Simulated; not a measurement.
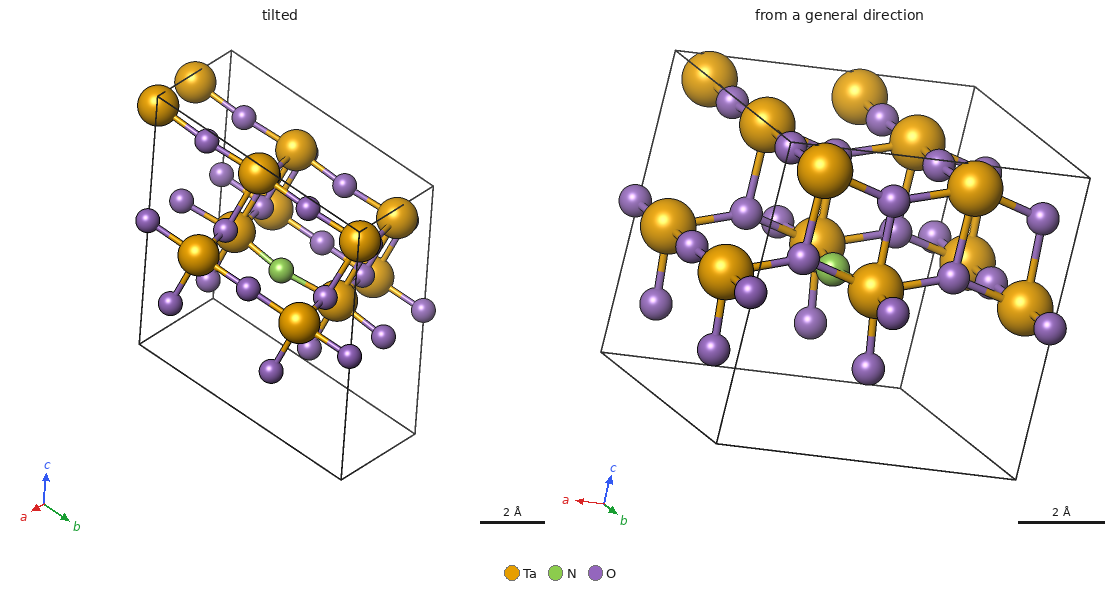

A ball-and-stick rendering, viewed slightly off an axis and from a general direction. The supercell is drawn as a box. The host is Ta₂O₅, in a cell of 28 sites, and the cell is neutral.

### Spot the defect.

Nitrogen on an oxygen site (a substitutional impurity). It is bonded to two Ta at about 2.0 Å. Not all metal-metal contacts are counted.

The calculation: unnamed code, DFT PBEsol, scalar-relativistic, plane waves, PAW, with 420 eV cutoff, a 2×2×2 sampling of the Brillouin zone, Gaussian smearing of 0.01 eV, collinear spins.

### Does a spin moment come with the defect?

Yes, 1.0 μB in the cell.

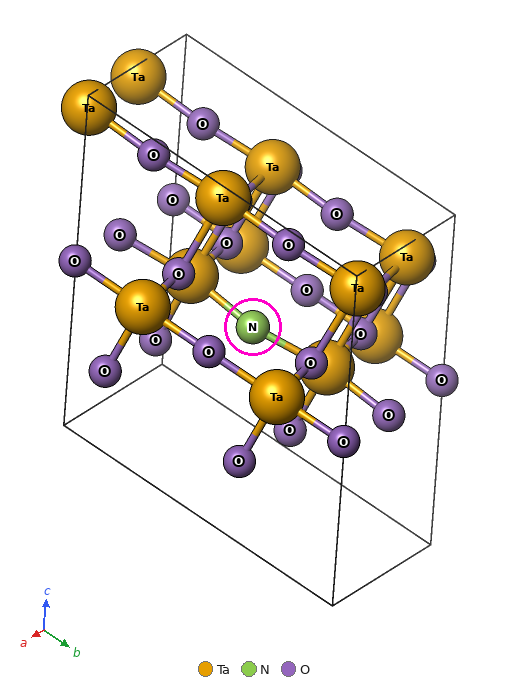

The same cell with a ring at the defect's site.

The atoms were relaxed in the host's cell with DFT PBEsol, scalar-relativistic, plane waves, PAW.

The PBEsol relaxation behind this (28 atoms in its input) took 6.8 min of wall time on 4 threads of Arm Neoverse V1, with a peak memory of 1.6 GiB. The machine was shared, and the program was a development build.
